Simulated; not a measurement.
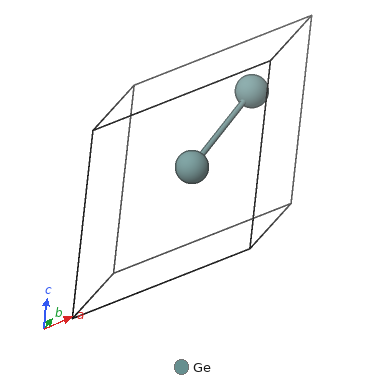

System: Ge, space group Fd-3m (No. 227). The picture shows the cell.

The given structure:
```
CELL_PARAMETERS angstrom
0.00000 2.83788 2.83788
2.83788 0.00000 2.83788
2.83788 2.83788 0.00000
ATOMIC_POSITIONS crystal
Ge 0.50000 0.50000 0.50000
Ge 0.75000 0.75000 0.75000
```

Displacement pattern for amplitude 1 (x, y, z for each atom, in the order of the cell):
```csv
atom,x,y,z
Ge1,1.00,0.00,0.00
Ge2,-1.00,0.00,0.00
```

Calculation: a normal mode of the cell frozen into a crystal at growing amplitude, by plane-wave density functional theory with PAW datasets, free energies less that of the undisturbed cell, pressure positive in compression; scalar-relativistic. Level: PBEsol, no spin polarisation.

- wave cutoff: 420 eV
- k mesh: 18×18×18
- occupations: Gaussian
- smearing width: 0.15 eV
- k shift: (0, 0, 0) (mesh steps)
- start: relaxed

The points at mode amplitude −0.15, −0.05, 0.1 and 0.2 follow from computed ones by symmetry.

What does the calculation give for the energy change, force along the mode and pressure against mode amplitude? The mode amplitude takes the values −0.200, −0.150, −0.100, −0.050, 0.000, 0.025, 0.050, 0.075, 0.100, 0.125, 0.150, 0.175, 0.200 Å.

The energy rises on both sides of the starting structure, which is therefore the lowest of these points. The energy change is 791.3 meV/cell at mode amplitude −0.200 Å and 791.3 meV/cell at 0.200 Å; the lowest computed point is at mode amplitude 0.000 Å (0.0 meV/cell), and no other minimum shows. The force along the mode falls from 7.2 eV/Å at mode amplitude −0.200 Å to −7.2 eV/Å at 0.200 Å, and changes sign near 0.000 Å. The pressure goes from 4.606 GPa at mode amplitude −0.200 Å to 4.606 GPa at 0.200 Å, not monotonically, with a low of 0.010 GPa at 0.000 Å.

```csv
"mode amplitude, largest move (Å)",energy change (meV/cell),force along the mode (eV/Å),pressure (GPa)
-0.200,791.3,7.2,4.606
-0.150,463.9,5.8,2.668
-0.100,212.9,4.2,1.243
-0.050,54.1,2.2,0.340
0.000,0.0,0.0,0.010
0.025,13.6,-1.1,0.097
0.050,54.1,-2.2,0.340
0.075,121.0,-3.2,0.724
0.100,212.9,-4.2,1.243
0.125,327.9,-5.0,1.893
0.150,463.9,-5.8,2.668
0.175,619.0,-6.6,3.571
0.200,791.3,-7.2,4.606
```

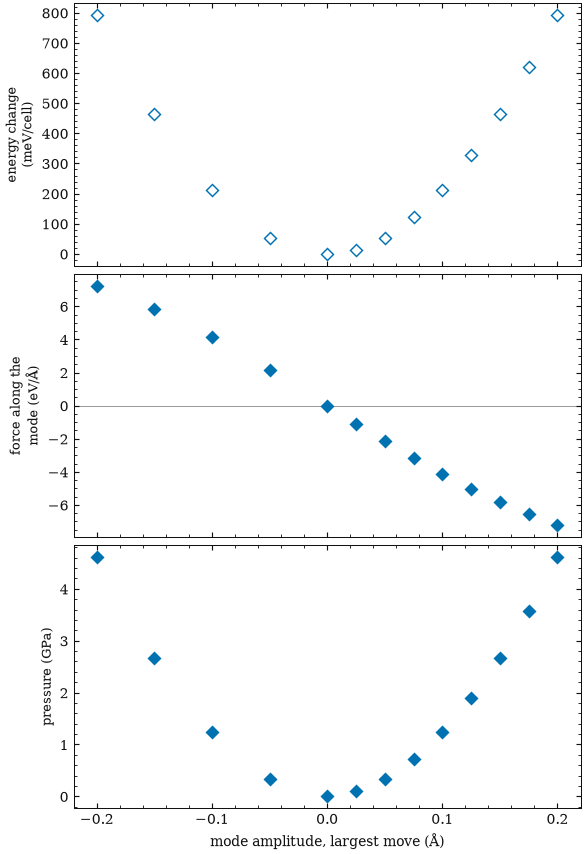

Run times: 9 of the runs behind this (PBEsol single point; inputs of 2 atoms) took 12 to 24 s of wall time each (median 19 s), on 1 to 2 threads of Arm Neoverse V2. Launch command of the longest: `dft run input.yaml --threads 2 --pin off --max-ram 5120MiB --backend cpu --events-out ev --progress --plain --runs-dir out`. The hosts were shared with other jobs. The program was a development build.
